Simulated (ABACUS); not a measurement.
# RuN (F-43m) in ABACUS: reference runs, part 2 of 2

ABACUS 3.10.1. The steps go on from the part before.

**3. Single point, PBE (atoms moved at random, drawn with an rms of 0.05 Å)**

INPUT

```
INPUT_PARAMETERS
suffix              RuN
calculation         scf
basis_type          pw
pseudo_dir          ./
symmetry            1
dft_functional      pbe
ecutwfc             84
pseudo_rcut         10
nspin               1
nbands              15
ks_solver           dav
smearing_method     fd
smearing_sigma      0.00367493
scf_thr             1e-08
scf_nmax            100
mixing_type         broyden
mixing_beta         0.7
cal_force           1
cal_stress          1
out_chg             1
out_pot             2
out_elf             1
```

STRU

```
ATOMIC_SPECIES
Ru 101.0700 Ru.upf
N 14.0070 N.upf

LATTICE_CONSTANT
1.8897261246

LATTICE_VECTORS
0.0000000000 2.2821370000 2.2821370000
2.2821370000 0.0000000000 2.2821370000
2.2821370000 2.2821370000 0.0000000000

ATOMIC_POSITIONS
Direct

Ru
0.0
1
-0.0159010000 0.0043130000 0.0126370000 1 1 1

N
0.0
1
0.2440090000 0.2627910000 0.2465250000 1 1 1
```

KPT

```
K_POINTS
0
Gamma
10 10 10 0 0 0
```

Potentials or basis: PseudoDojo NC SR 0.4.1 PBE standard, plane waves.

Launch:

```console
> OMP_NUM_THREADS=1 mpirun -np 4 abacus > log
```

running log:

```text
ABACUS v3.10.1

               Atomic-orbital Based Ab-initio Computation at UStc

 ------------------------------------------------------------------------------------

 READING GENERAL INFORMATION
                           global_out_dir = OUT.RuN/
                           global_in_card = INPUT
                               pseudo_dir = ./
                              orbital_dir =
                                    DSIZE = 4
                                    GSIZE = 1

 READING UNITCELL INFORMATION
                                    ntype = 2
                  lattice constant (Bohr) = 1.88973
              lattice constant (Angstrom) = 1

 READING ATOM TYPE 1
                               atom label = Ru
                      L=0, number of zeta = 1
                      L=1, number of zeta = 1
                      L=2, number of zeta = 1
             number of atom for this type = 1

 READING ATOM TYPE 2
                               atom label = N
                      L=0, number of zeta = 1
                      L=1, number of zeta = 1
                      L=2, number of zeta = 1
             number of atom for this type = 1

                        TOTAL ATOM NUMBER = 2
DIRECT COORDINATES
    atom                   x                   y                   z     mag                  vx                  vy                  vz
taud_Ru1            0.9840990000        0.0043130000        0.0126370000  0.0000        0.0000000000        0.0000000000        0.0000000000
taud_N1            0.2440090000        0.2627910000        0.2465250000  0.0000        0.0000000000        0.0000000000        0.0000000000

                          Volume (Bohr^3) = 160.417
                             Volume (A^3) = 23.7714

 Lattice vectors: (Cartesian coordinate: in unit of a_0)
                   +0            +2.28214            +2.28214
             +2.28214                  +0            +2.28214
             +2.28214            +2.28214                  +0
 Reciprocal vectors: (Cartesian coordinate: in unit of 2 pi/a_0)
            -0.219093           +0.219093           +0.219093
            +0.219093           -0.219093           +0.219093
            +0.219093           +0.219093           -0.219093
 The esolver type has been set to : ksdft_pw

                PAO radial cut off (Bohr) = 10

 Read in pseudopotential file is Ru.upf
                     pseudopotential type = NC
          exchange-correlation functional = PBE
                 nonlocal core correction = 1
                        valence electrons = 16
                                     lmax = 2
                           number of zeta = 4
                     number of projectors = 6
                           L of projector = 0
                           L of projector = 0
                           L of projector = 1
                           L of projector = 1
                           L of projector = 2
                           L of projector = 2
                PAO radial cut off (Bohr) = 10

 Read in pseudopotential file is N.upf
                     pseudopotential type = NC
          exchange-correlation functional = PBE
                 nonlocal core correction = 1
                        valence electrons = 5
                                     lmax = 1
                           number of zeta = 2
                     number of projectors = 4
                           L of projector = 0
                           L of projector = 0
                           L of projector = 1
                           L of projector = 1
     initial pseudo atomic orbital number = 14

 SETUP THE ELECTRONS NUMBER
            electron number of element Ru = 16
      total electron number of element Ru = 16
             electron number of element N = 5
[... 129 lines left out ...]

[... K-POINTS CARTESIAN COORDINATES: 504 rows ...]

[... K-POINTS DIRECT COORDINATES: 504 rows ...]

 SETUP PLANE WAVES FOR WAVE FUNCTIONS
     energy cutoff for wavefunc (unit:Ry) = 84
              fft grid for wave functions = [ 36, 36, 36 ]
                    number of plane waves = 2891
                         number of sticks = 265

 PARALLEL PW FOR WAVE FUNCTIONS
     PROC   COLUMNS(POT)             PW
        1             66            722
        2             66            722
        3             66            724
        4             67            723
 --------------- sum -------------------
        4            265           2891

 SETUP NONLOCAL PSEUDOPOTENTIALS IN PLANE WAVE BASIS
 Ru non-local projectors:
 projector 1 L=0
 projector 2 L=0
 projector 3 L=1
 projector 4 L=1
 projector 5 L=2
 projector 6 L=2
 N non-local projectors:
 projector 1 L=0
 projector 2 L=0
 projector 3 L=1
 projector 4 L=1
      TOTAL NUMBER OF NONLOCAL PROJECTORS = 26

 Init Non-Local PseudoPotential table :
 Init Non-Local-Pseudopotential done.

                                     npwx = 538

 Make real space PAO into reciprocal space.
       max mesh points in Pseudopotential = 1001
     dq(describe PAO in reciprocal space) = 0.01
                                    max q = 1104

 number of pseudo atomic orbitals for Ru is 4
WARNING: norm of atomic wavefunction # 3 of atomic type Ru is 0.999995, renormalized
WARNING: norm of atomic wavefunction # 4 of atomic type Ru is 0.999648, renormalized

 number of pseudo atomic orbitals for N is 2
WARNING: norm of atomic wavefunction # 2 of atomic type N is 0.999999, renormalized

 -------------------------------------------
 SELF-CONSISTENT
 -------------------------------------------
                                 init_chg = atomic

 PW ALGORITHM --------------- ION=   1  ELEC=   1--------------------------------

 Density error is 0.825146404248
                          Error Threshold = 0.01
----------------------------------------------------------
     Energy           Rydberg                 eV
----------------------------------------------------------
 E_KohnSham     -222.4298124281      -3026.3128540937
 E_Harris       -226.8388862605      -3086.3013811167
 E_Fermi        1.2391572933         16.8595999065
----------------------------------------------------------
[... 75 lines left out ...]
 Density error is 9.82526419293e-09
                          Error Threshold = 3.58509842355e-09
----------------------------------------------------------
     Energy           Rydberg                 eV
----------------------------------------------------------
 E_KohnSham     -222.8717469558      -3032.3256818136
 E_KS(sigma->0) -222.8712965584      -3032.3195538414
 E_Harris       -222.8723404350      -3032.3337565124
 E_band         -10.2778140594       -139.8368341925
 E_one_elec     -61.3948027564       -835.3191450725
 E_Hartree      42.9051506910        583.7545229459
 E_xc           -40.1518347583       -546.2937378672
 E_Ewald        -164.2293593372      -2234.4550658752
 E_entropy(-TS) -0.0009007950        -0.0122559445
 E_descf        0.0000000000         0.0000000000
 E_exx          0.0000000000         0.0000000000
 E_Fermi        1.1959419355         16.2716248005
----------------------------------------------------------

 charge density convergence is achieved
 final etot is -3032.3256818 eV
 EFERMI = 16.2716248 eV
The vacuum level is 16.677233385 eV

 STATE ENERGY(eV) AND OCCUPATIONS    NSPIN == 1
 1/504 kpoint (Cartesian) = 0.0000 0.0000 0.0000 (520 pws)
       1       -56.9109     0.00200000
       2       -26.9230     0.00200000
       3       -26.8794     0.00200000
       4       -26.8106     0.00200000
       5      -0.418967     0.00200000
       6        9.24154     0.00200000
       7        9.32637     0.00200000
       8        9.51425     0.00200000
       9        14.6771     0.00200000
      10        14.6826     0.00200000
      11        17.5760    9.36165e-15
      12        20.3547    6.85397e-39
      13        20.7082    5.82282e-42
      14        20.8568    2.98137e-43
      15        30.9771        0.00000
[... 71 lines left out ...]
       2       -27.1225     0.00200000
       3       -26.9200     0.00200000
       4       -26.8439     0.00200000
       5       0.539653     0.00200000
       6        9.95481     0.00200000
       7        10.1029     0.00200000
       8        10.1561     0.00200000
       9        15.0671     0.00200000
      10        15.2316     0.00200000
      11        15.4259     0.00200000
      12        18.6424    5.11543e-24
      13        18.7430    6.84083e-25
      14        22.7598    8.82615e-60
      15        25.3245    4.66088e-82

[... levels at 498 further k points ...]

------------------------------------------------------------------------------------------
 TOTAL-FORCE (eV/Angstrom)
------------------------------------------------------------------------------------------
                       Ru1        -0.1848604719        -0.1412424428         0.4945409215
                        N1         0.1848604719         0.1412424428        -0.4945409215
------------------------------------------------------------------------------------------

----------------------------------------------------------------
 TOTAL-STRESS (KBAR)
----------------------------------------------------------------
       -19.2648574329       -31.6140621607         8.9136010238
       -31.6140621607       -19.0227760133        11.7950059900
         8.9136010238        11.7950059900       -21.8473481774
----------------------------------------------------------------
 TOTAL-PRESSURE: -20.044994 KBAR

 --------------------------------------------
 !FINAL_ETOT_IS -3032.3256818136019319 eV
 --------------------------------------------
```

It took 2.6 min on 4 MPI ranks of AMD EPYC 7R43 (Zen 3), shared host; peak memory 0.52 GiB.

Results:

```yaml
Free_energy: -3032.3257 eV
Pressure: -2.0 GPa
Largest_force: 0.547 eV/Å
Band_gap_on_the_k_mesh: none (metal or under the smearing width)
```

Forces on the atoms (eV/Å):
```
Ru  -0.185 -0.141  0.495
N    0.185  0.141 -0.495
```

Levels at points of the mesh, in eV from the Fermi level:
```
           k point  band 7  band 8  band 9  band 10  band 11  band 12  band 13
(0.00, 0.00, 0.00)   -6.95   -6.76   -1.59    -1.59     1.30     4.08     4.44
(0.50, 0.00, 0.00)   -6.17   -6.12   -1.20    -1.04    -0.85     2.37     2.47
(0.00, 0.50, 0.00)   -6.18   -6.13   -1.21    -1.03    -0.82     2.40     2.50
(0.50, 0.50, 0.00)   -4.82   -4.49   -2.67    -0.63     0.30     0.54     0.87
(0.00, 0.00, 0.50)   -6.42   -6.30   -1.13    -1.04    -0.46     2.89     2.93
(0.50, 0.00, 0.50)   -4.70   -4.61   -2.65    -0.63     0.28     0.66     0.75
(0.00, 0.50, 0.50)   -4.72   -4.60   -2.66    -0.63     0.29     0.64     0.76
(0.50, 0.50, 0.50)   -6.26   -6.24   -1.21    -1.01    -0.65     2.60     2.70
```

The maps below are laid out on the conventional cell.

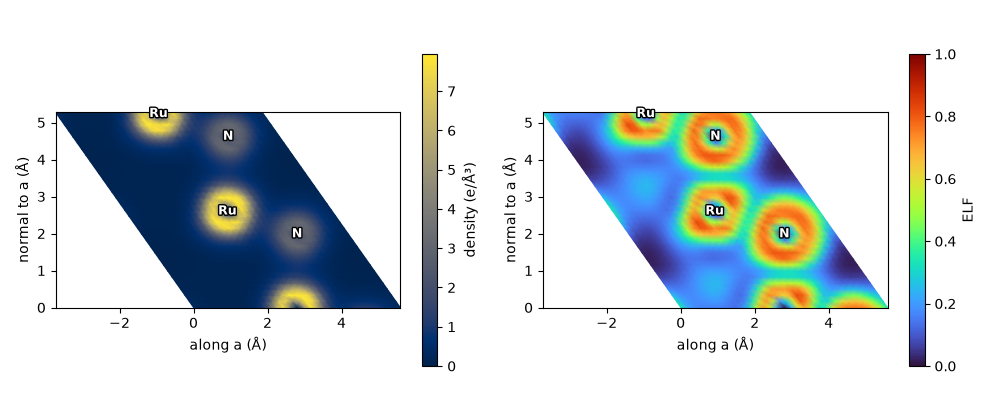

Density (left) and ELF (right) in the ac plane at y = 0.490 (fractional), which holds Ru and N. Only atoms in the plane are labelled. Both are smooth PAW fields of the valence electrons: close to the nuclei they are not physical.

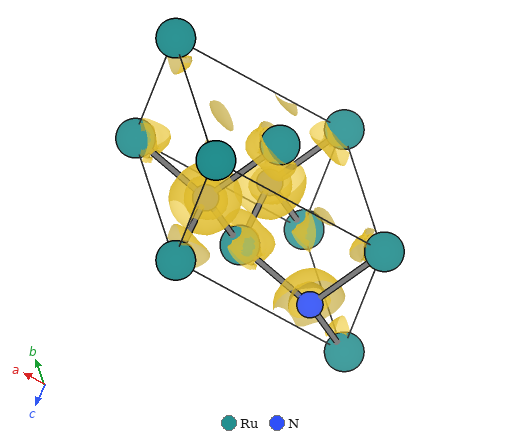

Surface of ELF = 0.72, just under the lower of the main maxima, in one cell; it is cut at the cell's faces.

ELF peaks at 0.82 in the shell around N, 0.6 Å from N; 0.78 on the N–Ru line, 0.7 Å from N.
